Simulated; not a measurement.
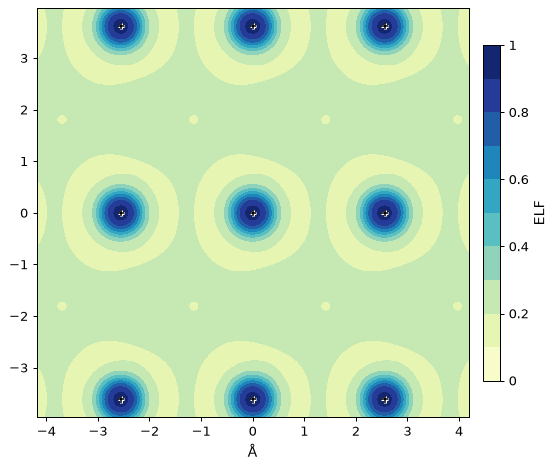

The ELF on a plane through atoms (crosses mark nuclei in the plane).

These are results of DFT PBEsol, scalar-relativistic, plane waves, PAW, not measurements.

Candidates:
A. Cu, a = 2.56 Å, b = 3.62 Å, c = 10.26 Å, α = 90.00°, β = 94.76°, γ = 90.00°. Space group P2₁/m; not relaxed (largest force 1.1 eV/Å); computed pressure about −5 GPa in this cell; computed without spin polarisation.
B. Al2Ni3, a = 2.87 Å, b = 2.87 Å, c = 13.93 Å, α = 90.00°, β = 90.00°, γ = 90.00°. Space group P4/mmm; a cell that goes back to a database of computed crystals (as listed there, or changed since), not necessarily the ambient phase; spin-polarised.

Which system is this?

Answer. Candidate A: Cu on the (001) plane of the conventional cell, which holds Cu. Cu–Cu (2.56 Å): the ELF is about 0.20 at the midpoint; no localised pair shows between them.

Of two timed runs behind this (inputs of 8 to 10 atoms), the shorter needed 2.1 min of wall time and the longer 5.1 min, on 2 threads of Arm Neoverse V2 or Intel Xeon Platinum 8259CL (Skylake/Cascade Lake). The hosts were shared, so the times are rough. The program was a development build.
